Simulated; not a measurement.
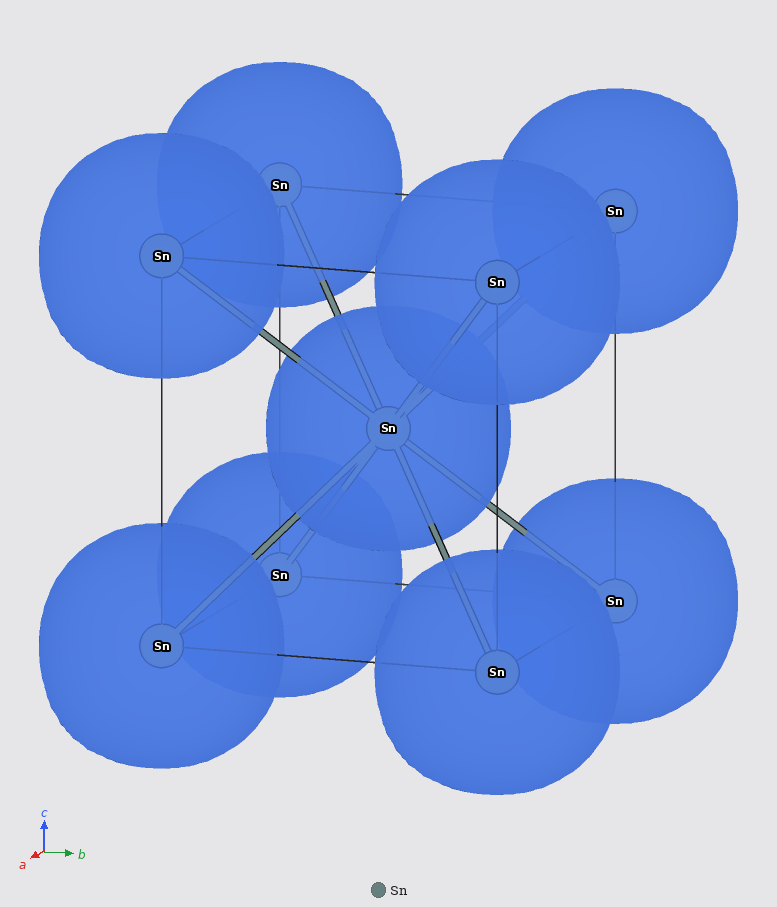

Figure. Sn. Isosurface of the valence electron density at 0.2 e/Å³ (blue), seen at an oblique angle. Sticks mark near contacts.

Space group Immm; a cell that goes back to a database of computed crystals (as listed there, or changed since), not necessarily the ambient phase; computed pressure about −6 GPa in this cell.

Method: DFT PBEsol+D3(BJ), scalar-relativistic, plane waves, PAW.

The density is the valence pseudo-density of a PAW calculation; it isn't the true density close to the nuclei.

Input

```
crystal:
  lattice:
    - [-1.822650578, 1.8743867157, 2.0982342931]
    - [1.822650578, -1.8743867157, 2.0982342931]
    - [1.822650578, 1.8743867157, -2.0982342931]
  atoms:
    - { symbol: Sn, position: [0.0, 0.0, 0.0] }
basis:
  ecutwfc: 420
kpoints:
  mp_grid: { grid: [22, 22, 22] }
hamiltonian:
  xc: pbesol
  dispersion: d3bj
scf:
  occupations: { method: gaussian, width: 0.15 }
output:
  forces: true
  stress: true
  eigenvalues: true
  write_density: true
  write_potential: true
  elf: true
  volumetric_format: npy
```

Run with:

```sh
dft run input.yaml --threads 1 --pin off --max-ram 2560MiB --backend cpu --events-out ev --progress --plain --runs-dir out
```

Below, planes, directions and counts refer to the conventional cell (a = 3.65 Å, b = 3.75 Å, c = 4.20 Å, α = 90.00°, β = 90.00°, γ = 90.00°).

Q: What does this surface tell about the bonding?

A: At this value the density breaks into separate islands; it holds about 85 % of the electrons treated as valence (semicore included). It bridges none of the near contacts. It is pinched off along the sampled Sn–Sn (3.35 Å) contacts. On the grid the lowest density along these lines, outside the cores, is 0.15 e/Å³ (Sn–Sn, 3.35 Å).

The PBEsol+D3(BJ) single point behind this took 65 s on one thread of Intel Xeon at 2.5 GHz (Skylake/Cascade Lake), with a peak memory of 0.73 GiB. The host was shared, and the program was a development build.
